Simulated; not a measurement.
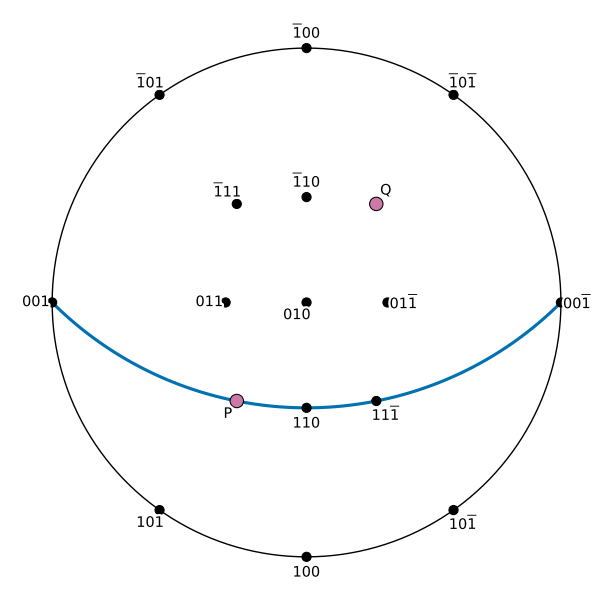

Stereographic projection of plane normals (upper hemisphere) centred on (0 1 0). Crystal: Zn₂SeS, the input geometry of an electronic-structure calculation (not necessarily at equilibrium). Geometry calculated from the standardised cell; symmetry tolerance 0.002 Å.

a = 3.909 Å, b = 3.909 Å, c = 5.522 Å, α = 90.00°, β = 90.00°, γ = 90.00°.

Q: Index the poles marked P, Q.

A: P is (1 1 1), 50.8° from the centre; Q is (−1 1 −1), 50.8° from the centre.

Q: Which zone does the coloured great circle trace?

A: The zone [1 −1 0]: its poles satisfy h − k = 0.

Q: What is the angle between the normals of (−1 0 0) and (−1 0 −1), and what are their d_hkl = 1/|g|?

A: 35.3°; d = 3.909 Å and 3.191 Å.

The PBEsol single point behind this (4 atoms in its input) took 17 s of wall time on one thread (processor not recorded). The program was a development build.
